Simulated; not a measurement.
**Cu$_{3}$Sn: a changed input and its effect**

System: Cu$_{3}$Sn (8 atoms in the cell).
Method of the first run: DFT PBE, scalar-relativistic, plane waves, PAW, no spin polarisation.

The structure derives from an entry of the Crystallography Open Database. Text and figures count atoms from 1; the logs count them from 0 in places.

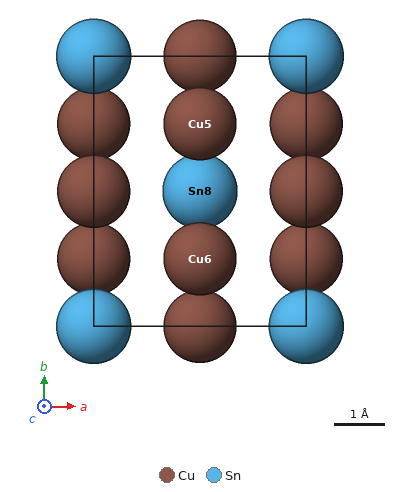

The input geometry (spheres-only view of the cell of the calculation, along the c axis; atoms are numbered from 1 in the order of the input).

**Input, the first run**
```yaml
crystal:
  lattice:
    - [4.32, 0.0, 0.0]
    - [0.0, 5.49, 0.0]
    - [0.0, 0.0, 4.74]
  atoms:
    - { symbol: Cu, position: [0.5, 0.0, 0.333] }
    - { symbol: Cu, position: [0.0, 0.5, 0.667] }
    - { symbol: Cu, position: [0.0, 0.25, 0.167] }
    - { symbol: Cu, position: [0.0, 0.75, 0.167] }
    - { symbol: Cu, position: [0.5, 0.75, 0.833] }
    - { symbol: Cu, position: [0.5, 0.25, 0.833] }
    - { symbol: Sn, position: [0.0, 0.0, 0.667] }
    - { symbol: Sn, position: [0.5, 0.5, 0.333] }
basis:
  ecutwfc: 420
kpoints:
  mp_grid: { grid: [4, 4, 4] }
hamiltonian:
  xc: pbe
scf:
  occupations: { method: gaussian, width: 0.1 }
output:
  forces: true
  stress: true
  eigenvalues: true
```

Launched with:
```bash
dft run input.yaml --threads 2 --pin off --max-ram 5120MiB --backend cpu --events-out ev --progress --plain --runs-dir out
```

Hardware: 2 threads of Arm Neoverse N1, 54 GiB of memory available, shared host.

**Output, shortened to warnings, some set-up lines, iterations and results (the first run)**
```
Basis set: ecut = 420 eV, 2199 PW (Γ), exchange–correlation on 60×80×64 points (8 copies of the dense FFT grid, shifted against one another)
Symmetry: 8 space group operations
k-points: 27 of 64
Initial density: superposition of atomic densities (neutral atoms: chi_scale 0, normalization atom), corrected by the library's trained network
[...]
SCF iter   1: F=—  HF=-51799.246208 eV  |F-HF|=—  |Δ(HF+E_count)|=         —  Δρ=2.08e-3  dr2=3.00e-3  ethr=1.77e-3  ⟨swp⟩=5.3  Hψ=8270  notcnv=0  defer=68
SCF iter   2: F=—  HF=-51799.246766 eV  |F-HF|=—  |Δ(HF+E_count)|=   5.58e-4  Δρ=1.17e-3  dr2=9.39e-4  ethr=2.11e-6  ⟨swp⟩=2.3  Hψ=4315  notcnv=0  defer=81
SCF iter   3: F=—  HF=-51799.246863 eV  |F-HF|=—  |Δ(HF+E_count)|=   9.71e-5  Δρ=5.58e-4  dr2=2.58e-4  ethr=6.61e-7  ⟨swp⟩=2.0  Hψ=3099  notcnv=0  defer=26
SCF iter   4: F=—  HF=-51799.246812 eV  |F-HF|=—  |Δ(HF+E_count)|=   5.15e-5  Δρ=9.91e-5  dr2=8.36e-6  ethr=1.82e-7  ⟨swp⟩=2.0  Hψ=2973  notcnv=0  defer=26
SCF iter   5: F=—  HF=-51799.246841 eV  |F-HF|=—  |Δ(HF+E_count)|=   2.99e-5  Δρ=2.90e-5  dr2=9.50e-7  ethr=5.89e-9  ⟨swp⟩=2.1  Hψ=3300  notcnv=0  defer=26
SCF iter   6: F=—  HF=-51799.246841 eV  |F-HF|=—  |Δ(HF+E_count)|=   2.16e-7  Δρ=1.38e-5  dr2=1.07e-7  ethr=6.69e-10  ⟨swp⟩=2.0  Hψ=3362  notcnv=0  defer=26
SCF iter   7: F=-51799.246841 eV  HF=-51799.246841 eV  |F-HF|=1.18e-8  |Δ(HF+E_count)|=   2.60e-8  Δρ=3.22e-6  dr2=9.88e-9  ethr=7.04e-11  ⟨swp⟩=8.0  Hψ=9256  notcnv=0
SCF 1 converged in 7 iterations: F = -51799.246841 eV  dr2 = 9.88e-9
SCF converged after 7 iterations
Free energy (F): -51799.246841 eV
Harris-Foulkes:  -51799.246841 eV  (|F-HF|=1.18e-8)
Internal energy: -51799.243007 eV  (E = F + TS)
E sigma→0 (E₀):  -51799.244924 eV
Entropy (-TS):   -0.003834 eV (-0.479 meV/atom)
Fermi energy:    16.347843 eV
--- Per-component energies (eV) ---
  E_band       = -2256.454046
  E_kinetic    = 2179.513787
  E_local      = -27260.795210  (includes V_loc(G=0)·N_el)
  E_nonlocal   = 2291.932062
  E_hartree    = 12439.295499
  E_xc         = -1301.526463
  E_vxc        = -885.267144  (∫ρ·V_xc dr)
  E_paw        = -18271.933277  (= ΣΔE_a)
  E_vpaw       = -3460.429444  (= ΣTr[D̂ρ^β])
  E_aug_tail   = 0.001747  (compensation charges beyond the density's cutoff)
  E_ewald      = -21875.731153
  E_smearing   = -0.003834  (= −TS)
  E_closure    = -0.000000  (closes the sum)
  Σ components = -51799.246841   (vs F -51799.246841, Δ=0.00e0)
--- Forces (eV/Å), atoms counted from 1 ---
  atom   1  Cu     0.00000000     0.00000000    -0.55220020
  atom   2  Cu     0.00000000     0.00000000     0.55220020
  atom   3  Cu     0.00000000    -0.09240090    -0.32650768
  atom   4  Cu     0.00000000     0.09240090    -0.32650768
  atom   5  Cu     0.00000000    -0.09240090     0.32650768
  atom   6  Cu     0.00000000     0.09240090     0.32650768
  atom   7  Sn     0.00000000     0.00000000     0.21956423
  atom   8  Sn     0.00000000     0.00000000    -0.21956423
  max |Σ_I F_I| component: 5.55e-17 eV/Å
--- Stress (GPa, compression-positive) ---
        3.457307       0.000000       0.000000
        0.000000       5.778386       0.000000
        0.000000       0.000000       3.598564
  P = ⅓ Tr σ = 4.2781 GPa (42.781 kbar)
```

The second run used a changed input.

**The two runs side by side**

| quantity | the first run | the second run |
| --- | --- | --- |
| outcome | converged | converged |
| free energy per atom (eV) | −6474.9059 | −6474.9024 |
| energy per atom, smearing taken to zero (eV) | −6474.9056 | −6474.9017 |
| gap on the mesh (eV) | 0.00 | 0.00 |
| pressure (GPa) | 4.28 | 4.55 |
| largest force (eV/Å) | 0.552 | 0.536 |
| SCF iterations | 7 | 8 |
| irreducible k-points | 27 | 125 |
| plane waves at Γ | 2199 | 2199 |
| wall time (shared host) | 15 s | 1.7 min |

Which change of the input explains these differences?

The change (lines with − go, lines with + come):
```diff
-  mp_grid: { grid: [4, 4, 4] }
+  mp_grid: { grid: [8, 8, 8] }
+  populations: true
```

The free energy of the second run is 3.4 meV per atom higher, which measures how much it depends on this numerical setting. The pressure goes from 4.28 to 4.55 GPa. The SCF takes 8 iterations against 7. The irreducible k-points go from 27 to 125. On the same kind of shared host the second run took about 6.6 times as long.

**Output, shortened to warnings, some set-up lines, iterations and results (the second run)**
```
Basis set: ecut = 420 eV, 2199 PW (Γ), exchange–correlation on 60×80×64 points (8 copies of the dense FFT grid, shifted against one another)
Symmetry: 8 space group operations
k-points: 125 of 512
Initial density: superposition of atomic densities (neutral atoms: chi_scale 0, normalization atom), corrected by the library's trained network
[...]
SCF iter   1: F=—  HF=-51799.218533 eV  |F-HF|=—  |Δ(HF+E_count)|=         —  Δρ=1.94e-3  dr2=2.73e-3  ethr=1.77e-3  ⟨swp⟩=5.3  Hψ=38195  notcnv=0  defer=355
SCF iter   2: F=—  HF=-51799.219386 eV  |F-HF|=—  |Δ(HF+E_count)|=   8.53e-4  Δρ=1.06e-3  dr2=7.66e-4  ethr=1.92e-6  ⟨swp⟩=2.2  Hψ=20807  notcnv=0  defer=422
SCF iter   3: F=—  HF=-51799.219600 eV  |F-HF|=—  |Δ(HF+E_count)|=   2.13e-4  Δρ=6.09e-4  dr2=3.63e-4  ethr=5.39e-7  ⟨swp⟩=2.0  Hψ=14326  notcnv=0  defer=422
SCF iter   4: F=—  HF=-51799.219543 eV  |F-HF|=—  |Δ(HF+E_count)|=   5.70e-5  Δρ=1.13e-4  dr2=1.77e-5  ethr=2.55e-7  ⟨swp⟩=2.0  Hψ=13700  notcnv=0  defer=422
SCF iter   5: F=—  HF=-51799.219579 eV  |F-HF|=—  |Δ(HF+E_count)|=   3.62e-5  Δρ=5.75e-5  dr2=3.07e-6  ethr=1.25e-8  ⟨swp⟩=2.1  Hψ=14174  notcnv=0  defer=422
SCF iter   6: F=—  HF=-51799.219578 eV  |F-HF|=—  |Δ(HF+E_count)|=   6.17e-7  Δρ=3.50e-5  dr2=7.68e-7  ethr=2.16e-9  ⟨swp⟩=2.0  Hψ=15583  notcnv=0  defer=422
SCF iter   7: F=—  HF=-51799.219578 eV  |F-HF|=—  |Δ(HF+E_count)|=   5.63e-8  Δρ=9.08e-6  dr2=8.03e-8  ethr=7.04e-11  ⟨swp⟩=8.3  Hψ=56451  notcnv=0
SCF iter   8: F=-51799.219578 eV  HF=-51799.219578 eV  |F-HF|=4.15e-8  |Δ(HF+E_count)|=   9.95e-9  Δρ=6.62e-6  dr2=3.78e-8  ethr=5.66e-11  ⟨swp⟩=4.0  Hψ=32761  notcnv=0
SCF 1 converged in 8 iterations: F = -51799.219578 eV  dr2 = 3.78e-8
SCF converged after 8 iterations
Free energy (F): -51799.219578 eV
Harris-Foulkes:  -51799.219578 eV  (|F-HF|=4.15e-8)
Internal energy: -51799.206968 eV  (E = F + TS)
E sigma→0 (E₀):  -51799.213273 eV
Entropy (-TS):   -0.012610 eV (-1.576 meV/atom)
Fermi energy:    16.453424 eV
--- Per-component energies (eV) ---
  E_band       = -2255.566412
  E_kinetic    = 2179.688332
  E_local      = -27262.018737  (includes V_loc(G=0)·N_el)
  E_nonlocal   = 2292.263145
  E_hartree    = 12440.235913
  E_xc         = -1301.606075
  E_vxc        = -885.349607  (∫ρ·V_xc dr)
  E_paw        = -18272.040139  (= ΣΔE_a)
  E_vpaw       = -3460.641819  (= ΣTr[D̂ρ^β])
  E_aug_tail   = 0.001747  (compensation charges beyond the density's cutoff)
  E_ewald      = -21875.731153
  E_smearing   = -0.012610  (= −TS)
  E_closure    = -0.000000  (closes the sum)
  Σ components = -51799.219578   (vs F -51799.219578, Δ=0.00e0)
--- Forces (eV/Å), atoms counted from 1 ---
  atom   1  Cu     0.00000000     0.00000000    -0.53591460
  atom   2  Cu     0.00000000     0.00000000     0.53591460
  atom   3  Cu     0.00000000    -0.06173404    -0.32895323
  atom   4  Cu    -0.00000000     0.06173404    -0.32895323
  atom   5  Cu     0.00000000    -0.06173404     0.32895323
  atom   6  Cu     0.00000000     0.06173404     0.32895323
  atom   7  Sn     0.00000000     0.00000000     0.23514558
  atom   8  Sn     0.00000000     0.00000000    -0.23514558
  max |Σ_I F_I| component: 1.39e-17 eV/Å
--- Stress (GPa, compression-positive) ---
        5.373411       0.000000       0.000000
        0.000000       4.368511       0.000000
        0.000000       0.000000       3.908619
  P = ⅓ Tr σ = 4.5502 GPa (45.502 kbar)
--- Löwdin populations: 8 sites ---
  site symbol       q [e]
     0     Cu     18.5613
     1     Cu     18.5613
     2     Cu     18.5321
     3     Cu     18.5321
     4     Cu     18.5321
     5     Cu     18.5321
     6     Sn     14.9016
     7     Sn     14.9016
  spilling = 0.006662 (of n_electrons = 142.000000)
```
